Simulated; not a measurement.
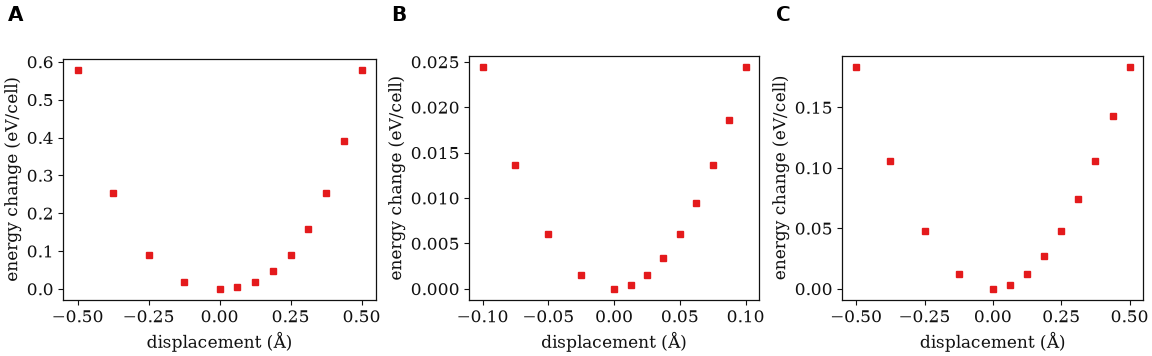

Each panel shows the energy change against displacement for one of these solids: CaO, Fm-3m (No. 225), 14.7 Å³/atom, moved element O, direction [0.0, 0.0, -1.0]; CsCdCl₃, Pm-3m (No. 221), 28.1 Å³/atom, moved element Cl, direction [1.0, 0.0, 0.0]; LiPb, Pm-3m (No. 221), 21.8 Å³/atom, moved element Pb, direction [1.0, 0.0, 0.0].

Computed with an electronic-structure code: all atoms of one element of a crystal moved along a line, all else fixed, by plane-wave density functional theory with PAW datasets, free energies less that of the undisturbed cell, pressure positive in compression; scalar-relativistic. Level: r2SCAN, no spin polarisation.

Question: Which panel belongs to which solid?

Answer: A is CaO (energy change from 0.0000 eV/cell to 0.5797 eV/cell); B is CsCdCl₃ (energy change from 0.0000 eV/cell to 0.0244 eV/cell); C is LiPb (energy change from 0.0000 eV/cell to 0.1837 eV/cell).

For CaO, limits of the calculation: reference crystal is not relaxed.

For CsCdCl₃, limits of the calculation: reference crystal is not relaxed.

For LiPb, limits of the calculation: reference crystal is not relaxed.

Timing: 27 of the runs behind this (r2SCAN single point; inputs of 2 to 5 atoms) took 2.9 to 54 s of wall time each (median 37 s), on one thread of Arm Neoverse V1. Launch command: `dft run input.yaml --threads 1 --pin off --max-ram 2560MiB --backend cpu --events-out ev --progress --plain --runs-dir out`. The hosts were shared, so the times are rough. The program was a development build.
